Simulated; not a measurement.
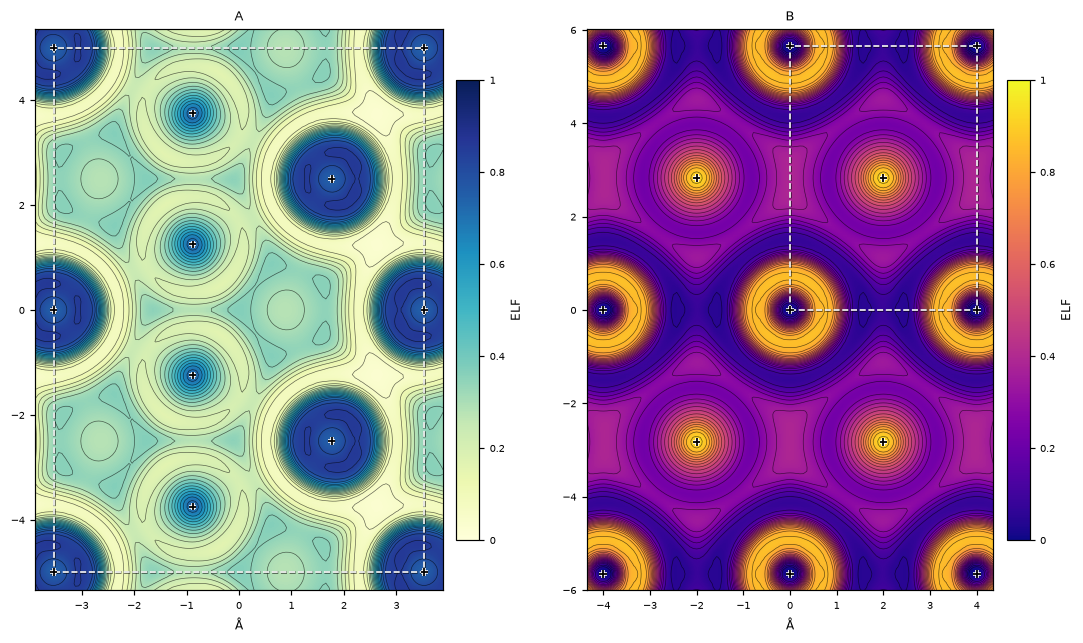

The electron localisation function of 2 systems, each on a plane through atoms (crosses mark nuclei in the plane).

Level of theory: DFT PBEsol, scalar-relativistic, plane waves, PAW.

System 1: SrCd, the (110) plane of the conventional cell. Space group Pm-3m.

```
CELL_PARAMETERS angstrom
4.00300 0.00000 0.00000
0.00000 4.00300 0.00000
0.00000 0.00000 4.00300
ATOMIC_POSITIONS crystal
Sr 0.50000 0.50000 0.50000
Cd 0.00000 0.00000 0.00000
```

System 2: CaNi$_{2}$, the (101) plane of the conventional cell. Space group Fd-3m; a cell that goes back to a database of computed crystals (as listed there, or changed since), not necessarily the ambient phase; computed without spin polarisation.

```yaml
crystal:
  lattice:
    - [7.06589, 0.00000, 0.00000]
    - [0.00000, 7.06589, 0.00000]
    - [0.00000, 0.00000, 7.06589]
  atoms:
    - { symbol: Ca, position: [0.50000, 0.00000, 0.00000] }
    - { symbol: Ca, position: [0.00000, 0.50000, 0.00000] }
    - { symbol: Ca, position: [0.00000, 0.00000, 0.50000] }
    - { symbol: Ca, position: [0.50000, 0.50000, 0.50000] }
    - { symbol: Ca, position: [0.75000, 0.25000, 0.25000] }
    - { symbol: Ca, position: [0.25000, 0.75000, 0.25000] }
    - { symbol: Ca, position: [0.25000, 0.25000, 0.75000] }
    - { symbol: Ca, position: [0.75000, 0.75000, 0.75000] }
    - { symbol: Ni, position: [0.12500, 0.12500, 0.12500] }
    - { symbol: Ni, position: [0.62500, 0.62500, 0.12500] }
    - { symbol: Ni, position: [0.62500, 0.12500, 0.62500] }
    - { symbol: Ni, position: [0.12500, 0.62500, 0.62500] }
    - { symbol: Ni, position: [0.12500, 0.37500, 0.37500] }
    - { symbol: Ni, position: [0.62500, 0.87500, 0.37500] }
    - { symbol: Ni, position: [0.62500, 0.37500, 0.87500] }
    - { symbol: Ni, position: [0.12500, 0.87500, 0.87500] }
    - { symbol: Ni, position: [0.37500, 0.12500, 0.37500] }
    - { symbol: Ni, position: [0.87500, 0.62500, 0.37500] }
    - { symbol: Ni, position: [0.87500, 0.12500, 0.87500] }
    - { symbol: Ni, position: [0.37500, 0.62500, 0.87500] }
    - { symbol: Ni, position: [0.37500, 0.37500, 0.12500] }
    - { symbol: Ni, position: [0.87500, 0.87500, 0.12500] }
    - { symbol: Ni, position: [0.87500, 0.37500, 0.62500] }
    - { symbol: Ni, position: [0.37500, 0.87500, 0.62500] }
```

Q: Match each panel to its system.

A: Panel A is system 2, CaNi$_{2}$: the plane holds Ca and Ni. Ni–Ni (2.50 Å): the ELF is about 0.30 at the midpoint; no localised pair shows between them. Panel B is system 1, SrCd: the plane holds Sr and Cd. Sr–Cd (3.47 Å): the ELF is about 0.20 at the midpoint (no shared electron pair shows on this line).

Timing: of two timed runs behind this (PBEsol single point; inputs of 2 to 6 atoms), the shorter took 10 s of wall time and the longer 45 s, on 1 to 2 threads of Arm Neoverse V1 or Arm Neoverse V2. Launch command of the longer: `dft run input.yaml --threads 2 --pin off --max-ram 5120MiB --backend cpu --events-out ev --progress --plain --runs-dir out`. The hosts were shared, so the times are rough. The program was a development build.
